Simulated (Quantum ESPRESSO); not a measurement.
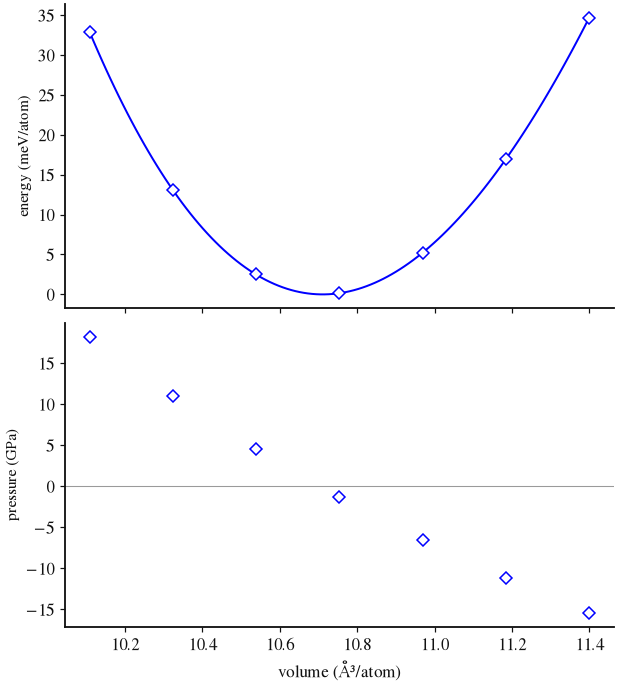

Energy and pressure against volume for Mn, space group P6_3/mmc (No. 194).

A third-order Birch–Murnaghan fit gives V0 = 10.71 Å³/atom, B0 = 281 GPa and B′ = 4.4. The energy is 32.95 meV/atom at volume 10.11 Å³/atom and 34.61 meV/atom at 11.40 Å³/atom; the lowest computed point is at volume 10.75 Å³/atom (0.14 meV/atom), in a single well. The pressure falls from 18.25 GPa at volume 10.11 Å³/atom to −15.43 GPa at 11.40 Å³/atom, and changes sign near 10.71 Å³/atom.

Computed with Quantum ESPRESSO 7.5: plane-wave DFT, collinear spins; energies at scaled volumes of the given cell, shape and fractions fixed, counted from the fit's minimum, third-order Birch-Murnaghan fit. Level: PBE, collinear spin.

- k mesh: 12×12×7
- occupations: Fermi–Dirac
- smearing width: 0.05 eV
- potentials: SSSP 1.3 efficiency PBE
- wave cutoff: 884.4 eV
- density cutoff: 10610 eV

Cell as given: a = 2.484 Å, b = 2.484 Å, c = 4.026 Å, α = 90.00°, β = 90.00°, γ = 120.00°; 2 atoms.

Note: the atomic fractions, and in a volume scan the shape, are frozen while scaling, which makes layered, chain and framework solids too stiff.

Input file:
```
&CONTROL
  calculation = 'scf'
  prefix = 'pwscf'
  outdir = './tmp'
  pseudo_dir = './pseudo'
  tprnfor = .true.
  tstress = .true.
  disk_io = 'nowf'
/
&SYSTEM
  ibrav = 0
  nat = 2
  ntyp = 1
  ecutwfc = 65
  ecutrho = 780
  nbnd = 25
  occupations = 'smearing'
  smearing = 'fd'
  degauss = 0.00367493
  nspin = 2
  starting_magnetization(1) = 0.2667
/
&ELECTRONS
  conv_thr = 4d-10
  electron_maxstep = 120
  mixing_beta = 0.3
/
ATOMIC_SPECIES
Mn    54.9380 mn_pbe_v1.5.uspp.F.UPF
CELL_PARAMETERS angstrom
   2.4836457705    0.0000000000    0.0000000000
  -1.2418228853    2.1509003313    0.0000000000
   0.0000000000    0.0000000000    4.0261950000
ATOMIC_POSITIONS crystal
Mn     0.3333333333    0.6666666667    0.2500000000
Mn     0.6666666667    0.3333333333    0.7500000000
K_POINTS automatic
12 12 7 0 0 0
```

Command:
```bash
OMP_NUM_THREADS=1 mpirun -n 2 pw.x -nk 2 -in pw.in > pw.out
```

Time and hardware: the PBE equation of state behind this (2 atoms in its input) took 13 min of wall time on 2 MPI ranks of Arm Neoverse N1. The host was shared with other jobs, which can slow a run.
